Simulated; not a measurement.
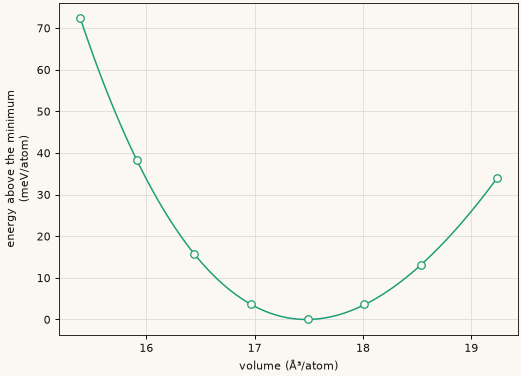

Plotted: energy above the minimum against volume.

Method: third-order Birch-Murnaghan fit to density functional energies at scaled volumes of the given relaxed cell, shape and atoms relaxed at each volume (as far as symmetry leaves them free); energies count from the fitted minimum; plane waves with PAW datasets, Γ-centred k mesh. Level: PBE, no spin polarisation.

> For which of these solids was it computed?
A. ScGa₃, Pm-3m (No. 221)
B. K₂S, Fm-3m (No. 225)
C. Rb, Im-3m (No. 229)

A, ScGa₃: energy above the minimum from 0.0 meV/atom to 72.4 meV/atom, V0 17.48 Å³/atom, B0 73.4 GPa. The others give: Rb, energy above the minimum from 0.0 meV/atom to 14.4 meV/atom, V0 91.29 Å³/atom, B0 2.8 GPa; K₂S, energy above the minimum from 0.0 meV/atom to 36.1 meV/atom, V0 34.64 Å³/atom, B0 18.3 GPa.

Run times: 24 of the runs behind this took 1.2 to 23 s of wall time each (median 1.6 s), on 1 to 4 threads of various Arm Neoverse and Intel Xeon processors. The hosts were shared with other jobs. The program was a development build.
